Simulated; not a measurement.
Geometry relaxation, with input and output: W4HS8 (part 3 of 3)

Continued. System: W4HS8 (slab, 13 atoms in the cell). Method: DFT PBE+D3(BJ), scalar-relativistic, plane waves, PAW, spin-polarised; cutoff 420 eV, 3×3×1 k-mesh, Gaussian smearing of 0.05 eV, collinear spins. The structure derives from an entry of the Crystallography Open Database. The input holds or restrains some coordinates. It belongs to a series of runs on one base structure; here: 1 H a cell, anchor, over a hollow S-S-S site.

Geometry of the input (Å; fractional positions):
```
6.3144  0.0000  0.0000
-3.1572  5.4684  0.0000
0.0000  0.0000  21.1453
S  0.6667  0.3333  0.3783
S  0.6667  0.8333  0.3783
S  0.1667  0.3333  0.3783
S  0.1667  0.8333  0.3783
W  0.3333  0.1667  0.4529
W  0.3333  0.6667  0.4529
W  0.8333  0.1667  0.4529
W  0.8333  0.6667  0.4529
S  0.6667  0.3333  0.5275
S  0.6667  0.8333  0.5275
S  0.1667  0.3333  0.5275
S  0.1667  0.8333  0.5275
H  0.5000  0.5000  0.5734
```

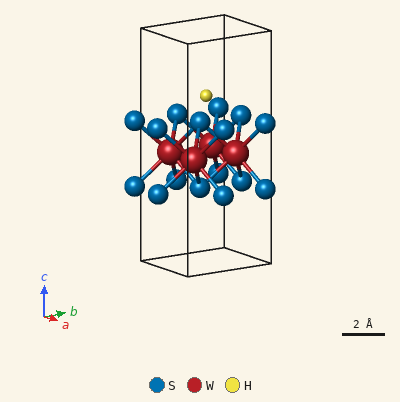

*The geometry at step 4 of the log (ball-and-stick view of the cell of the calculation, with the vacuum cut short, seen slightly off an axis; bonded neighbours outside the cell are drawn too).*

Output, continued
```
  k-point 0 ↑: bands = ["-74.6376", "-74.6222", "-74.6222", "-74.5850", "-39.1374", "-39.0922", "-39.0922", "-38.9435", "-38.8803", "-38.8744", "-38.8744", "-38.8390", "-38.8390", "-38.8284", "-38.7384", "-38.7384", "-15.6433", "-14.0873", "-13.4289", "-13.4289", "-13.4081", "-13.2061", "-13.1705", "-13.1705", "-7.9553", "-7.2723", "-7.2723", "-7.1955", "-6.1970", "-6.0286", "-6.0286", "-5.2612", "-5.2612", "-5.1436", "-4.1369", "-4.1250", "-4.1250", "-3.8657", "-3.5052", "-3.5052", "-3.0314", "-3.0314", "-2.9663", "-2.2902", "-2.2902", "-1.9836", "-1.9836", "-1.9608", "-1.7707", "-1.7027", "-1.7027", "-1.1104", "0.5215", "2.0897", "2.0897", "2.2386", "2.2579", "2.2579", "2.3167", "2.3167", "2.6385", "2.6385", "2.9999", "3.1534", "3.1534", "3.4020"]
  k-point 1 ↑: bands = ["-74.6339", "-74.6254", "-74.6222", "-74.5855", "-39.0856", "-39.0439", "-39.0165", "-38.9270", "-38.8938", "-38.8878", "-38.8822", "-38.8777", "-38.8742", "-38.8230", "-38.8173", "-38.7568", "-15.1980", "-14.1411", "-13.8778", "-13.4757", "-13.4506", "-13.3930", "-13.1729", "-13.1558", "-7.3971", "-6.7394", "-6.6806", "-6.5599", "-6.1568", "-6.0210", "-5.5119", "-5.2709", "-5.0942", "-5.0209", "-4.5417", "-4.3535", "-4.3481", "-4.1576", "-3.7889", "-3.6282", "-3.5607", "-3.0787", "-3.0647", "-2.9019", "-2.8545", "-2.8458", "-2.3338", "-2.2804", "-2.0071", "-1.5288", "-1.3440", "-1.2311", "0.0175", "1.6072", "1.7971", "1.8029", "1.8654", "1.9565", "2.0398", "2.2970", "2.6560", "2.7394", "2.8504", "2.9154", "2.9453", "3.6738"]
  k-point 2 ↑: bands = ["-74.6293", "-74.6293", "-74.6227", "-74.5858", "-39.0259", "-38.9992", "-38.9542", "-38.9515", "-38.9414", "-38.9053", "-38.9001", "-38.8996", "-38.8678", "-38.8469", "-38.8002", "-38.7975", "-14.5858", "-14.3700", "-14.3036", "-13.6570", "-13.5019", "-13.5003", "-13.1048", "-12.9780", "-7.0712", "-6.3792", "-6.2083", "-6.1045", "-6.0201", "-5.4636", "-5.4239", "-5.4082", "-5.3276", "-4.9284", "-4.7623", "-4.7420", "-4.6877", "-4.3025", "-4.2906", "-4.1915", "-4.0535", "-3.2622", "-3.0438", "-3.0060", "-2.9622", "-2.3850", "-2.2292", "-2.1911", "-1.6373", "-1.6149", "-1.6135", "-1.1187", "-0.3477", "1.1733", "1.2447", "1.2537", "1.7286", "2.0141", "2.0678", "2.0984", "2.2767", "2.2904", "2.4647", "3.2606", "3.6864", "3.8221"]
  k-point 2 ↓: bands = ["-74.6284", "-74.6284", "-74.6215", "-74.5028", "-39.0204", "-38.9965", "-38.9526", "-38.9200", "-38.9044", "-38.9010", "-38.9005", "-38.8772", "-38.8446", "-38.7679", "-38.7326", "-38.7272", "-14.5574", "-14.3542", "-14.2866", "-13.6401", "-13.4912", "-13.4817", "-13.0856", "-12.9691", "-6.9129", "-6.3419", "-6.1896", "-6.0902", "-5.9912", "-5.4306", "-5.3982", "-5.3808", "-5.3090", "-4.8885", "-4.7492", "-4.7292", "-4.6631", "-4.2845", "-4.2804", "-4.1507", "-4.0368", "-3.2415", "-3.0329", "-2.9734", "-2.9361", "-2.3165", "-2.2128", "-2.1764", "-1.6306", "-1.5743", "-1.5678", "-0.9502", "-0.0706", "1.2180", "1.2642", "1.2657", "1.8122", "2.0518", "2.1052", "2.1290", "2.2902", "2.2960", "2.4781", "3.2921", "3.7326", "3.8396"]
--- Relaxed structure (7 steps of the walk, 6 accepted, 0 SCFs on fresh bases) ---
  F+E_penalty+E_count = -48783.25267621 eV   max|allowed force component| = 2.691e-2 eV/Å
  atoms:
    - { symbol: S, position: [0.6666666666666666, 0.3333333333333333, 0.3783352624] }
    - { symbol: S, position: [0.6666666666666666, 0.8333333333333331, 0.3783352624] }
    - { symbol: S, position: [0.16666666666666669, 0.3333333333333333, 0.3783352624] }
    - { symbol: S, position: [0.16666666666666666, 0.8333333333333331, 0.3783352624] }
    - { symbol: W, position: [0.3333361383557961, 0.16667227671159235, 0.4529783075280556] }
    - { symbol: W, position: [0.33333613835579623, 0.6666638616442038, 0.4529783075280556] }
    - { symbol: W, position: [0.8333333333333334, 0.16666666666666666, 0.4528551897264449] }
    - { symbol: W, position: [0.8333277232884077, 0.6666638616442038, 0.4529783075280556] }
    - { symbol: S, position: [0.6618201913685018, 0.3381798086314981, 0.5285439646207624] }
    - { symbol: S, position: [0.6618201913685018, 0.8236403827370035, 0.5285439646207624] }
    - { symbol: S, position: [0.1763596172629963, 0.3381798086314981, 0.5285439646207624] }
    - { symbol: S, position: [0.16666666666666666, 0.8333333333333331, 0.5276940717886202] }
    - { symbol: H, position: [0.4999999999999999, 0.49999999999999994, 0.5744031961938071] }
--- Löwdin populations: 13 sites ---
  site symbol       q [e]    m [muB]
     0      S      6.1053     0.0038
     1      S      6.1053     0.0038
     2      S      6.1053     0.0038
     3      S      6.1172     0.0261
     4      W     13.5482     0.0021
     5      W     13.5482     0.0021
     6      W     13.5553     0.2010
     7      W     13.5482     0.0021
     8      S      6.0746     0.0095
     9      S      6.0746     0.0095
    10      S      6.0746     0.0095
    11      S      6.1222     0.0200
    12      H      1.0263     0.2380
  spilling = 0.009475 (of n_electrons = 105.000000)
```

File populations.tsv
```
# site	symbol	l	j	q_up	q_dn
# orbitals = lowdin
# n_electrons = 105.000000
# spilling = 0.009475
0	S	0_3S	-	0.890685	0.890283
0	S	1_3P	-	2.163869	2.160499
1	S	0_3S	-	0.890685	0.890283
1	S	1_3P	-	2.163869	2.160499
2	S	0_3S	-	0.890685	0.890283
2	S	1_3P	-	2.163869	2.160499
3	S	0_3S	-	0.890860	0.890736
3	S	1_3P	-	2.180780	2.154781
4	W	0_5S	-	0.988464	0.988369
4	W	0_6S	-	0.301989	0.302312
4	W	1_5P	-	2.998108	2.998058
4	W	2_5D	-	2.486586	2.484265
5	W	0_5S	-	0.988464	0.988369
5	W	0_6S	-	0.301989	0.302312
5	W	1_5P	-	2.998108	2.998058
5	W	2_5D	-	2.486586	2.484265
6	W	0_5S	-	0.989024	0.989017
6	W	0_6S	-	0.303373	0.299347
6	W	1_5P	-	2.997671	2.997289
6	W	2_5D	-	2.588083	2.391513
7	W	0_5S	-	0.988464	0.988369
7	W	0_6S	-	0.301989	0.302312
7	W	1_5P	-	2.998108	2.998058
7	W	2_5D	-	2.486586	2.484265
8	S	0_3S	-	0.894257	0.882068
8	S	1_3P	-	2.147777	2.150456
9	S	0_3S	-	0.894257	0.882068
9	S	1_3P	-	2.147777	2.150456
10	S	0_3S	-	0.894257	0.882068
10	S	1_3P	-	2.147777	2.150456
11	S	0_3S	-	0.890556	0.890394
11	S	1_3P	-	2.180545	2.160709
12	H	0_1S	-	0.632139	0.394179
```

Trajectory as extended XYZ (Å, eV, eV/Å), 7 frames, from step=1 to step=7
```
13
Lattice="6.3144 0.0000 0.0000 -3.1572 5.4684 0.0000 0.0000 0.0000 21.1453" Properties=species:S:1:pos:R:3:forces:R:3 step=1 energy=-48783.18845
S     3.1572    1.8228    8.0000    0.0336  -0.0194  -0.0092
S     1.5786    4.5570    8.0000    0.0000   0.0388  -0.0092
S     0.0000    1.8228    8.0000   -0.0336  -0.0194  -0.0092
S    -1.5786    4.5570    8.0000    0.0000   0.0000  -0.0325
W     1.5786    0.9114    9.5770    0.0000  -0.0619  -0.0791
W     0.0000    3.6456    9.5770   -0.0536   0.0309  -0.0791
W     4.7358    0.9114    9.5770    0.0000   0.0000  -0.7964
W     3.1572    3.6456    9.5770    0.0536   0.0309  -0.0791
S     3.1572    1.8228   11.1541   -0.5913   0.3414   0.2868
S     1.5786    4.5570   11.1541    0.0000  -0.6828   0.2868
S     0.0000    1.8228   11.1541    0.5913   0.3414   0.2868
S    -1.5786    4.5570   11.1541    0.0000   0.0000   0.0682
H     1.5786    2.7342   12.1241    0.0000   0.0000   0.1654
13
Lattice="6.3144 0.0000 0.0000 -3.1572 5.4684 0.0000 0.0000 0.0000 21.1453" Properties=species:S:1:pos:R:3:forces:R:3 step=2 energy=-48783.20458
S     3.1572    1.8228    8.0000    0.1541  -0.0890   0.0521
S     1.5786    4.5570    8.0000    0.0000   0.1779   0.0521
S     0.0000    1.8228    8.0000   -0.1541  -0.0890   0.0521
S    -1.5786    4.5570    8.0000    0.0000   0.0000  -0.2583
W     1.5786    0.9068    9.5709    0.0000   0.2287   0.2900
W    -0.0040    3.6479    9.5709    0.1981  -0.1144   0.2900
W     4.7358    0.9114    9.5916    0.0000   0.0000  -0.1104
W     3.1612    3.6479    9.5709   -0.1981  -0.1144   0.2900
S     3.0928    1.8600   11.1777    0.3443  -0.1988  -0.1054
S     1.5786    4.4826   11.1777    0.0000   0.3975  -0.1054
S     0.0644    1.8600   11.1777   -0.3443  -0.1988  -0.1054
S    -1.5786    4.5570   11.1576    0.0000   0.0000  -0.0391
H     1.5786    2.7342   12.3194    0.0000   0.0000  -0.3025
13
Lattice="6.3144 0.0000 0.0000 -3.1572 5.4684 0.0000 0.0000 0.0000 21.1453" Properties=species:S:1:pos:R:3:forces:R:3 step=3 energy=-48783.24723
S     3.1572    1.8228    8.0000    0.0720  -0.0415   0.0234
S     1.5786    4.5570    8.0000    0.0000   0.0831   0.0234
S     0.0000    1.8228    8.0000   -0.0720  -0.0415   0.0234
S    -1.5786    4.5570    8.0000    0.0000   0.0000  -0.0879
W     1.5786    0.9110    9.5767    0.0000   0.0295   0.0563
W    -0.0004    3.6458    9.5767    0.0256  -0.0148   0.0563
W     4.7358    0.9114    9.5785    0.0000   0.0000  -0.2255
W     3.1576    3.6458    9.5767   -0.0256  -0.0148   0.0563
S     3.1220    1.8432   11.1696   -0.0699   0.0404   0.0433
S     1.5786    4.5163   11.1696    0.0000  -0.0808   0.0433
S     0.0352    1.8432   11.1696    0.0699   0.0404   0.0433
S    -1.5786    4.5570   11.1578    0.0000   0.0000  -0.0068
H     1.5786    2.7342   12.2106    0.0000   0.0000  -0.0486
13
Lattice="6.3144 0.0000 0.0000 -3.1572 5.4684 0.0000 0.0000 0.0000 21.1453" Properties=species:S:1:pos:R:3:forces:R:3 step=4 energy=-48783.24904
S     3.1572    1.8228    8.0000    0.0574  -0.0331   0.0200
S     1.5786    4.5570    8.0000    0.0000   0.0662   0.0200
S     0.0000    1.8228    8.0000   -0.0574  -0.0331   0.0200
S    -1.5786    4.5570    8.0000    0.0000   0.0000  -0.0597
W     1.5786    0.9118    9.5782    0.0000   0.0017   0.0201
W     0.0004    3.6454    9.5782    0.0015  -0.0008   0.0201
W     4.7358    0.9114    9.5747    0.0000   0.0000  -0.1140
W     3.1568    3.6454    9.5782   -0.0015  -0.0008   0.0201
S     3.1203    1.8441   11.1712   -0.0402   0.0232   0.0307
S     1.5786    4.5145   11.1712    0.0000  -0.0465   0.0307
S     0.0369    1.8441   11.1712    0.0402   0.0232   0.0307
S    -1.5786    4.5570   11.1584    0.0000   0.0000  -0.0085
H     1.5786    2.7342   12.1996    0.0000   0.0000  -0.0305
13
Lattice="6.3144 0.0000 0.0000 -3.1572 5.4684 0.0000 0.0000 0.0000 21.1453" Properties=species:S:1:pos:R:3:forces:R:3 step=5 energy=-48783.25201
S     3.1572    1.8228    8.0000    0.0640  -0.0369   0.0027
S     1.5786    4.5570    8.0000    0.0000   0.0739   0.0027
S     0.0000    1.8228    8.0000   -0.0640  -0.0369   0.0027
S    -1.5786    4.5570    8.0000    0.0000   0.0000  -0.0914
W     1.5786    0.9112    9.5781    0.0000   0.0170   0.0263
W    -0.0001    3.6457    9.5781    0.0147  -0.0085   0.0263
W     4.7358    0.9114    9.5732    0.0000   0.0000   0.0496
W     3.1573    3.6457    9.5781   -0.0147  -0.0085   0.0263
S     3.1165    1.8463   11.1740   -0.0629   0.0363  -0.0064
S     1.5786    4.5100   11.1740    0.0000  -0.0726  -0.0064
S     0.0407    1.8463   11.1740    0.0629   0.0363  -0.0064
S    -1.5786    4.5570   11.1581    0.0000   0.0000   0.0051
H     1.5786    2.7342   12.1701    0.0000   0.0000  -0.0312
13
Lattice="6.3144 0.0000 0.0000 -3.1572 5.4684 0.0000 0.0000 0.0000 21.1453" Properties=species:S:1:pos:R:3:forces:R:3 step=6 energy=-48783.19038 accepted=F
S     3.1572    1.8228    8.0000    0.1308  -0.0755   0.0689
S     1.5786    4.5570    8.0000    0.0000   0.1511   0.0689
S     0.0000    1.8228    8.0000   -0.1308  -0.0755   0.0689
S    -1.5786    4.5570    8.0000    0.0000   0.0000  -0.2205
W     1.5786    0.9074    9.5760    0.0000   0.1268   0.0664
W    -0.0035    3.6476    9.5760    0.1098  -0.0634   0.0664
W     4.7358    0.9114    9.5779    0.0000   0.0000   0.1699
W     3.1607    3.6476    9.5760   -0.1098  -0.0634   0.0664
S     3.0814    1.8666   11.1933    0.3564  -0.2058  -0.2252
S     1.5786    4.4695   11.1933    0.0000   0.4115  -0.2252
S     0.0758    1.8666   11.1933   -0.3564  -0.2058  -0.2252
S    -1.5786    4.5570   11.1570    0.0000   0.0000   0.0036
H     1.5786    2.7342   11.9725    0.0000   0.0000   0.3167
13
Lattice="6.3144 0.0000 0.0000 -3.1572 5.4684 0.0000 0.0000 0.0000 21.1453" Properties=species:S:1:pos:R:3:forces:R:3 step=7 energy=-48783.25268
S     3.1572    1.8228    8.0000    0.0781  -0.0451   0.0233
S     1.5786    4.5570    8.0000    0.0000   0.0902   0.0233
S     0.0000    1.8228    8.0000   -0.0781  -0.0451   0.0233
S    -1.5786    4.5570    8.0000    0.0000   0.0000  -0.0920
W     1.5786    0.9114    9.5783    0.0000   0.0109   0.0112
W     0.0000    3.6456    9.5783    0.0094  -0.0054   0.0112
W     4.7358    0.9114    9.5757    0.0000   0.0000   0.0258
W     3.1572    3.6456    9.5783   -0.0094  -0.0054   0.0112
S     3.1113    1.8493   11.1762    0.0069  -0.0040  -0.0224
S     1.5786    4.5040   11.1762    0.0000   0.0079  -0.0224
S     0.0459    1.8493   11.1762   -0.0069  -0.0040  -0.0224
S    -1.5786    4.5570   11.1582    0.0000   0.0000   0.0031
H     1.5786    2.7342   12.1459    0.0000   0.0000   0.0269
```

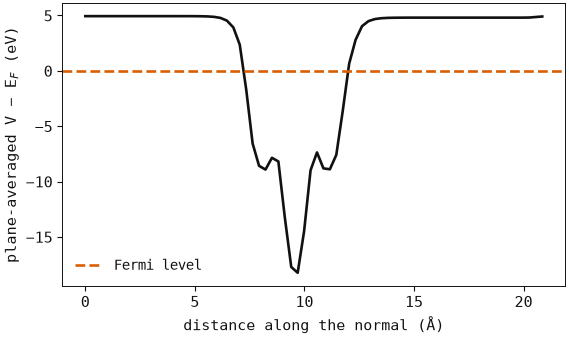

*Plane average of the electrostatic potential energy of an electron across the cell, from the Fermi level.*

The vacuum level lies 4.81 eV above the Fermi level on the upper side and 4.94 eV on the lower.

Key numbers

```tsv
quantity	value
outcome	converged under the restraints of the input
electrons treated	105
free energy	−48783.2527 eV
work function, top face	4.81 eV
work function, bottom face	4.94 eV
Fermi energy	0.052 eV
gap on the k-point mesh	none (metallic)
net moment of the cell	0.56 μB
integrated absolute moment	0.62 μB
final volume	730.14 Å³
work function (upper face)	4.81 eV
largest force (length of the vector) at the end, held atoms and coordinates included	0.093 eV/Å
wall time	32 s (CPU time 2.1 min)
peak memory	1.7 GiB
```

The electronic state found may not be the lowest one. Spin–orbit coupling is left out, which matters for W.

Hardware used: 4 threads of AMD EPYC 9R45 (Zen 5). The host was shared, and the program was a development build.
